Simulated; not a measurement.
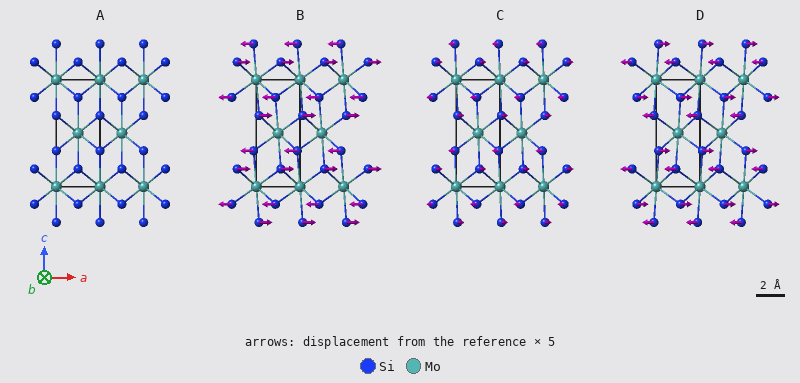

A scan of crystalline Si₂Mo (I4/mmm): a normal mode at the zone centre (one arbitrary combination within a set of 2 degenerate modes) is frozen in with the cell fixed, the amplitude being the largest displacement of an atom. A ball-and-stick model of the conventional cell (2 times the calculation's cell), repeated 2 × 3 × 1 with one cell outlined, seen along the b axis. Purple arrows: displacements from the reference. Lengths and directions refer to the drawn axes.

The calculation used an electronic-structure code, DFT PBE, scalar-relativistic, plane waves, PAW. (plane-wave cutoff 420 eV; k-point mesh 20 × 20 × 20; occupations gaussian; smearing width 0.15 eV; no spin polarisation). Energies (free energies at the smearing named) are counted from the relaxed crystal.

**Rank the frames from lowest to highest energy.**

Lowest first: A (the amplitude 0.00 Å, 0 meV/cell), C (the amplitude −0.10 Å, 106 meV/cell), D (the amplitude 0.175 Å, 326 meV/cell), B (the amplitude −0.20 Å, 426 meV/cell). Over the whole scan: the harmonic wavenumber of the mode is 320 cm⁻¹, a stable vibration. Of the computed points the lowest is at the amplitude 0.00 Å, 0 meV/cell. The end points stand at 426 meV/cell (−0.20 Å) and 426 meV/cell (0.20 Å). The well is symmetric. At the highest point the shortest interatomic distance is 2.42 Å, against 2.60 Å in the reference.

Wall times, where recorded: PBE single point (9 runs, 3 atoms), 17 to 50 s each on 1 to 2 threads; PBE phonon run, 2.9 min on 2 threads. They ran on Arm Neoverse V1 or Arm Neoverse V2. Launch command of the longest: `dft run input.yaml --threads 2 --pin off --max-ram 5120MiB --backend cpu --events-out ev --progress --plain --runs-dir out`. This isn't a like-for-like benchmark. The hosts were shared, so the times are rough. The program was a development build.
